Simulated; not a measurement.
# Run report: Ti, single-point calculation

System: Ti (1 atom in the cell).
Method: DFT LDA, scalar-relativistic, plane waves, PAW, no spin polarisation.

The structure derives from an entry of the Crystallography Open Database. It belongs to a series of runs on one base structure; here: ratio of the length along z to the lengths across it x 1.3, volume and fractional coordinates fixed. Figures and captions count atoms from 1; the log counts them from 0 in places.

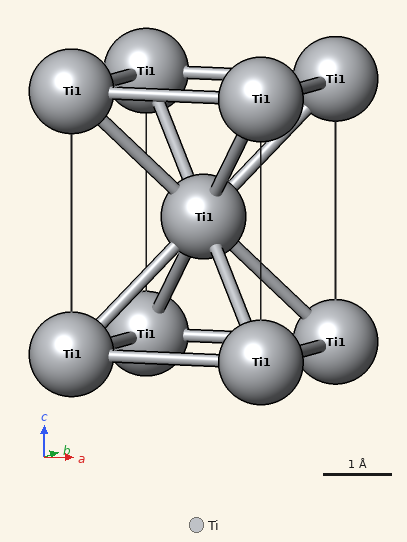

**Figure 1.** The input geometry (ball-and-stick view of the cell 2 times as large as that of the calculation, set on its symmetry axes, seen slightly off an axis; atoms are numbered from 1 in the order of the input).

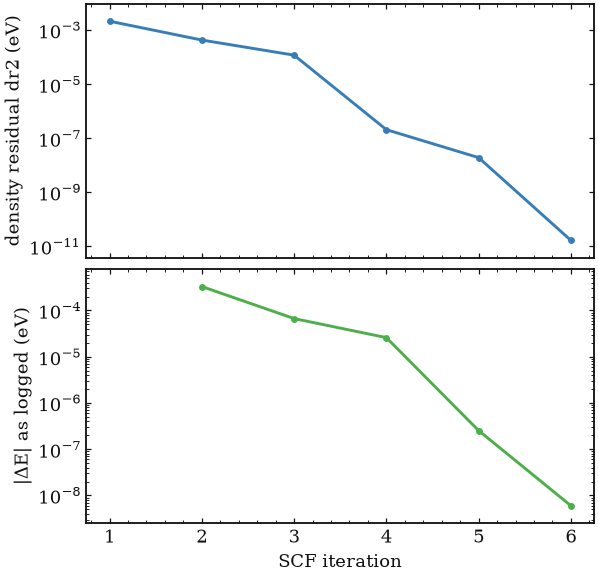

**Figure 2.** Convergence of the self-consistent field: density residual dr2 and size of the energy change against the SCF iteration. The residual falls at every step.

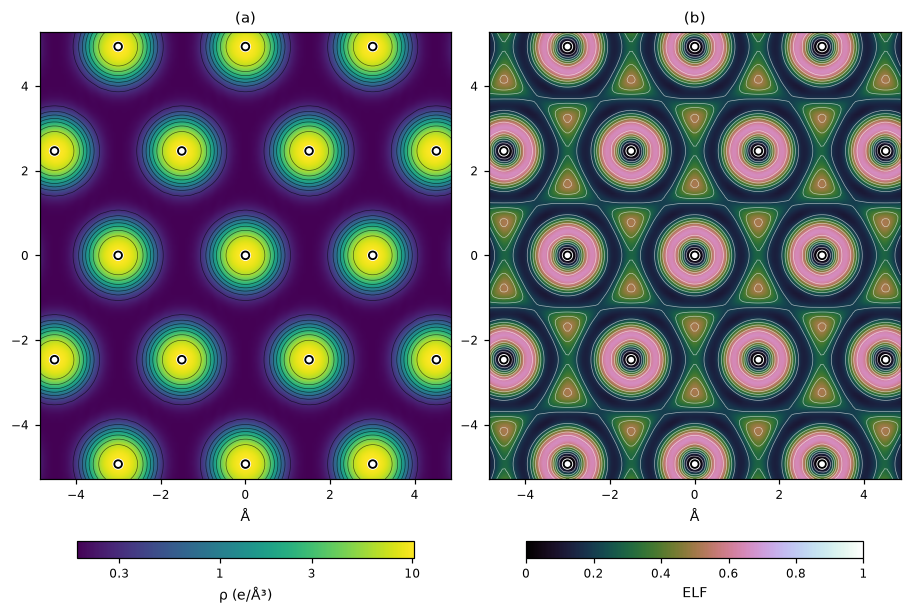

**Figure 3.** (a) valence electron density; (b) ELF on the (101) plane of the conventional cell. Circles mark the nuclei in the plane (Ti). Ti–Ti (2.89 Å): ρ is about 0.18 e/Å³ halfway; the ELF is about 0.20 at the midpoint; no shared electron pair. Ti–Ti (3.01 Å): ρ is about 0.18 e/Å³ halfway; the ELF is about 0.30 at the midpoint (no localised pair between them). Away from the nuclei the density in this plane falls to 0.18 e/Å³ at its lowest. The strong features right at Ti lie inside the PAW spheres (semicore, d or f shells) and say nothing about bonding. The plotted fields are those of the smooth pseudo-waves, so they aren't physical inside the PAW spheres.

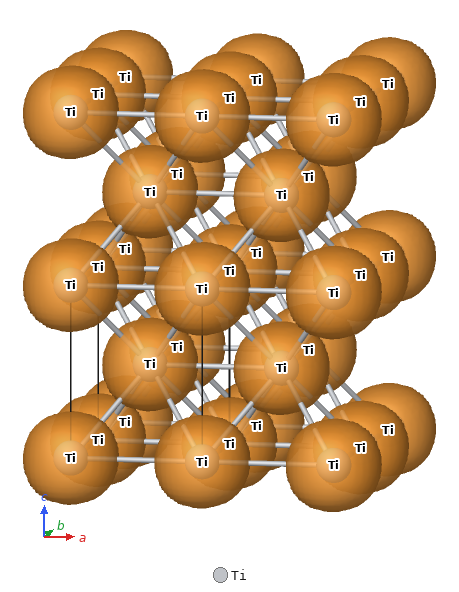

**Figure 4.** Isosurface of the valence electron density at 0.3 e/Å³ (orange), seen slightly off an axis. Sticks mark near contacts. The outline is the cell set on symmetry axes. At this value the density breaks into separate islands; it holds about 80 % of the electrons treated as valence (semicore included). It is pinched off along the Ti–Ti (2.89 Å) and Ti–Ti (3.01 Å) contacts. On the grid the lowest density along these lines, outside the cores, is 0.18 e/Å³ (Ti–Ti, 2.89 Å) and 0.18 e/Å³ (Ti–Ti, 3.01 Å).

The input that produced these results follows, with the program's output.

Input file:
```yaml
crystal:
  lattice:
    - [-1.5035831967, 1.5035831967, 1.9546581557]
    - [1.5035831967, -1.5035831967, 1.9546581557]
    - [1.5035831967, 1.5035831967, -1.9546581557]
  atoms:
    - { symbol: Ti, position: [0.0, 0.0, 0.0] }
basis:
  ecutwfc: 420
kpoints:
  mp_grid: { grid: [22, 22, 22] }
hamiltonian:
  xc: lda
scf:
  occupations: { method: gaussian, width: 0.15 }
output:
  forces: true
  stress: true
  eigenvalues: true
  write_density: true
  write_potential: true
  elf: true
  volumetric_format: npy
```

Launch command:
```bash
dft run input.yaml --threads 1 --pin off --max-ram 2560MiB --backend cpu --events-out ev --progress --plain --runs-dir out
```

What the program printed:
```
Engine: dft, x86_64-unknown-linux-gnu
Pseudopotentials: kind: paw
Pseudopotential: Ti, paw, valence charge 12, recommended cutoff 420 eV (normal), Ti.paw
Functional definition: SPW92
  exchange = slater_x
  correlation = pw_c
Crystal: 1 atoms, lattice volume = 17.676 Å³
Basis set: ecut = 420 eV, 323 PW (Γ)
Bands: 10, of which v1, the nominal top of the filled ones, is band 6 counted from 1 (5 counted from 0)
Symmetry: 16 space group operations
Space group: I4/mmm (ITA 139), of the structure as read, at distance tolerance 2.6e-5 Å
k-points: 834 of 10648
Non-local potential: Ti, projectors of the file, l = 0: 3, l = 1: 2, l = 2: 3, l = 3: 1
PAW form: soft (Blöchl's): semilocal exchange-correlation on the pseudo side does not see the compensation charge
PAW frozen core: Ti, regenerated for the run's functional, and the local potential with it (the file was generated under x = pbe(κ = 0.804, μ = 0.2195149727645171), c = pbe(β = 0.06672455060314922))
PAW one-centre angular grid: Ti, 590 points (default); XC on 64 Gauss nodes
Initial density: superposition of atomic densities (neutral atoms: chi_scale 0, normalization atom), corrected by the library's trained network
Initial wavefunctions: pseudopotential atomic-orbital guess
Functional: x = slater, c = lda
SCF iter   1: F=—  HF=-2450.195929 eV  |F-HF|=—  |Δ(HF+E_count)|=         —  Δρ=5.52e-3  dr2=2.15e-3  ethr=1.77e-3  ⟨swp⟩=4.5  Hψ=44420  notcnv=0
preconditioner: auto → none  [metal: Δε(μ)=0.001 eV  Ē_g=4.023 eV  σ=0.150 eV  W_gap=0.00  n_scr=0 (ndim 8)  ℏωp=17.7 eV  f_vac=0.000  D(μ)=1.99/eV (n_scr^D=26)]
SCF iter   2: F=—  HF=-2450.195599 eV  |F-HF|=—  |Δ(HF+E_count)|=   3.30e-4  Δρ=2.26e-3  dr2=4.31e-4  ethr=1.79e-5  ⟨swp⟩=1.6  Hψ=17297  notcnv=0
SCF iter   3: F=—  HF=-2450.195665 eV  |F-HF|=—  |Δ(HF+E_count)|=   6.69e-5  Δρ=1.07e-3  dr2=1.19e-4  ethr=3.59e-6  ⟨swp⟩=2.0  Hψ=9909  notcnv=0
SCF iter   4: F=—  HF=-2450.195640 eV  |F-HF|=—  |Δ(HF+E_count)|=   2.59e-5  Δρ=6.54e-5  dr2=2.08e-7  ethr=9.94e-7  ⟨swp⟩=2.9  Hψ=13777  notcnv=0
SCF iter   5: F=—  HF=-2450.195640 eV  |F-HF|=—  |Δ(HF+E_count)|=   2.53e-7  Δρ=9.90e-6  dr2=1.92e-8  ethr=1.73e-9  ⟨swp⟩=2.0  Hψ=13402  notcnv=0
SCF iter   6: F=-2450.195640 eV  HF=-2450.195640 eV  |F-HF|=7.73e-12  |Δ(HF+E_count)|=   5.99e-9  Δρ=7.18e-7  dr2=1.66e-11  ethr=1.60e-10  ⟨swp⟩=4.4  Hψ=37817  notcnv=0
SCF 1 converged in 6 iterations: F = -2450.195640 eV  dr2 = 1.66e-11
  greatest PAW one-centre occupation: 0.999 electrons in one spin orbital (limit 2), on the Ti atom at site 0 (counted from 0), in its partial waves of l = 0
SCF converged after 6 iterations
Free energy (F): -2450.195640 eV
Harris-Foulkes:  -2450.195640 eV  (|F-HF|=7.73e-12)
Internal energy: -2450.173147 eV  (E = F + TS)
E sigma→0 (E₀):  -2450.184393 eV
Entropy (-TS):   -0.022493 eV (-22.493 meV/atom)
Fermi energy:    12.663162 eV
--- Per-component energies (eV) ---
  E_band       = -161.537780
  E_kinetic    = 271.741189
  E_local      = -826.699898  (includes V_loc(G=0)·N_el)
  E_nonlocal   = 12.151706
  E_hartree    = 336.978737
  E_xc         = -96.254636
  E_vxc        = -121.107304  (∫ρ·V_xc dr)
  E_paw        = -998.933059  (= ΣΔE_a)
  E_vpaw       = -171.581092  (= ΣTr[D̂ρ^β])
  E_aug_tail   = 0.000102  (compensation charges beyond the density's cutoff)
  E_ewald      = -1149.483238
  E_core_change = 0.325950  (= ΣΔE_core)
  E_smearing   = -0.022493  (= −TS)
  E_closure    = 0.000000  (closes the sum)
  Σ components = -2450.195640   (vs F -2450.195640, Δ=0.00e0)
--- Forces (eV/Å), atoms counted from 1 ---
  atom   1  Ti    -0.00000000     0.00000000     0.00000000
  max |Σ_I F_I| component: 5.39e-32 eV/Å
--- Stress (GPa, compression-positive) ---
      -10.915347       0.000000      -0.000000
        0.000000     -10.915347       0.000000
       -0.000000       0.000000      -8.522927
  P = ⅓ Tr σ = -10.1179 GPa (-101.179 kbar)
--- Band table (eV; the first three rows and the last of 834) ---
  k-point 0: bands = ["-43.4496", "-19.6373", "-19.6373", "-19.6248", "6.7092", "13.3465", "13.3465", "13.9540", "14.6996", "15.3913"]
  k-point 1: bands = ["-43.4466", "-19.6506", "-19.6404", "-19.6300", "6.7926", "13.2893", "13.3934", "13.9842", "14.6642", "15.3781"]
  k-point 2: bands = ["-43.4378", "-19.6891", "-19.6494", "-19.6449", "7.0385", "13.1264", "13.5328", "14.0744", "14.5404", "15.3644"]
  k-point 833: bands = ["-43.2664", "-20.2311", "-19.9270", "-19.9270", "10.2070", "10.8798", "16.1282", "16.4614", "16.4614", "16.5766"]
```

Results in brief:

- outcome: converged
- space group (tolerance 0.01 Å): I4/mmm (139)
- electrons treated: 12
- free energy: −2450.1956 eV
- Fermi energy: 12.663 eV
- gap on the k-point mesh: none (metallic)
- pressure: −10.12 GPa
- largest force (length of the vector): under 0.001 eV/Å
- hardware: 1 thread of Intel Xeon (Sapphire Rapids), 192 GiB of memory available, shared host
- wall time: 9.3 s
- peak memory: 0.47 GiB

The cell is under a tension of 10.1 GPa at this level, so it is not at its volume of zero pressure.
